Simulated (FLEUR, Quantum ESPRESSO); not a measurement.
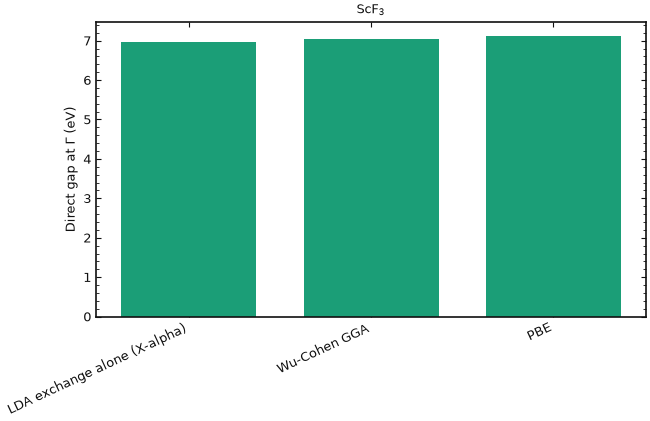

Direct gap at Γ, by several methods on one cell of ScF$_{3}$, space group Pm-3m, 4 atoms in the cell; cubic a = 3.958 Å. All runs are without spin-orbit coupling and carry no moments. The smallest gap is indirect or lies off these points.

```
                      method  program  Γ (eV)
LDA exchange alone (X-alpha)    FLEUR    6.97
                Wu-Cohen GGA    FLEUR    7.03
                         PBE    FLEUR    7.11
```

> Estimate the r2SCAN values. It was run as: r2SCAN, SG15 PBE 1.2, 5×5×5 k mesh, 1197 eV cutoff, Fermi-Dirac smearing of 0.05 eV (Quantum ESPRESSO 7.5).

A meta-GGA of this kind opens the gap over the LDA and GGA values shown, the highest of which is 7.11 eV (PBE) at Γ. r2SCAN gives 8.07 eV at Γ, which is +0.96 eV from PBE at Γ.

> How do the methods rank at Γ?

From low to high: LDA exchange alone (X-alpha) 6.97, Wu-Cohen GGA 7.03, PBE 7.11, r2SCAN 8.07 eV.

Settings. LDA exchange alone (X-alpha): all-electron, 7×7×7 k mesh, Fermi-Dirac smearing of 0.05 eV (FLEUR). Wu-Cohen GGA: all-electron, 7×7×7 k mesh, Fermi-Dirac smearing of 0.05 eV (FLEUR). PBE: all-electron, 7×7×7 k mesh, Fermi-Dirac smearing of 0.05 eV (FLEUR).

These are four of the 13 methods that were run on this cell. Runs that lie over 0.07 eV from the median of the programs for their method weren't drawn. The runs come from different programs and meshes, which adds differences of its own. LDA, GGA and most meta-GGA functionals understate gaps. r2SCAN: the potentials were made for another functional. Over all k points computed the smallest gap is 6.46 eV in LDA exchange alone (X-alpha), 6.53 eV in Wu-Cohen GGA, 6.60 eV in PBE and 7.58 eV in r2SCAN, and a mesh with an odd division can miss a smaller one.

Timing: r2SCAN single point in Quantum ESPRESSO, 56 s on 4 MPI ranks. Each time covers all that its run computed. The hosts were shared, so the times are rough.
